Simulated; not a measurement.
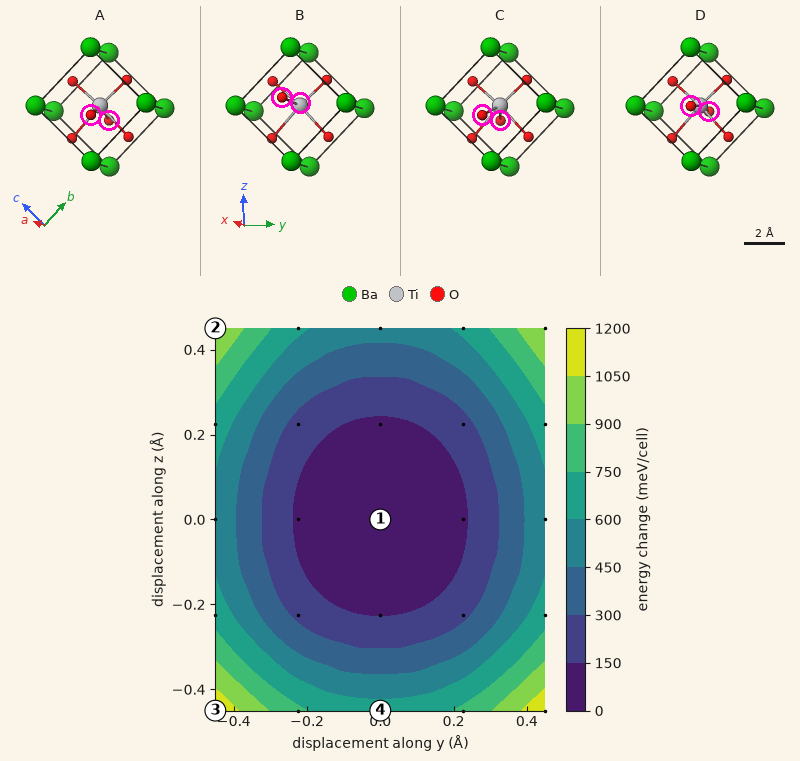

Energy scan for solid BaTiO3 (Amm2), in which an O atom (one in each cell of 5 atoms) is moved over the plane of the Cartesian directions y and z, all else fixed. The map is interpolated between the computed points (dots). The frames are shuffled; each belongs to one numbered point. A ball-and-stick model of the cell of the calculation, seen nearly along the normal of the scanned plane, with a slight tilt. The ringed atoms are those of the scanned coordinates.

Method: DFT PBE+U, scalar-relativistic, plane waves, PAW. (plane-wave cutoff 420 eV; k-point mesh 6 × 6 × 6; occupations gaussian; smearing width 0.05 eV; U Ti 4.0 eV; no spin polarisation). Energies (free energies at the smearing named) are counted from the relaxed crystal.

### Which frame belongs to which numbered point?

Point 1 is frame D, at (0.000, 0.000) and 0 meV/cell; 2 is frame B, at (−0.450, 0.450) and 1053 meV/cell; 3 is frame C, at (−0.450, −0.450) and 1166 meV/cell; 4 is frame A, at (0.000, −0.450) and 664 meV/cell. In pairs of (displacement along y (Å); displacement along z (Å)): the lowest computed point lies at (0.000, 0.000) (0 meV/cell), the highest at (−0.450, −0.450), (0.450, −0.450) (1166 meV/cell).  Over the ranges scanned the energy rises by about as much along both axes.

Timing: 15 of the runs behind this (PBE+U single point; inputs of 5 atoms) took 7.7 to 17 s of wall time each (median 12 s), on 1 to 2 threads of Arm Neoverse V2. Launch command of the longest: `dft run input.yaml --threads 1 --pin off --max-ram 2560MiB --backend cpu --events-out ev --progress --plain --runs-dir out`. The hosts were shared with other jobs. The program was a development build.
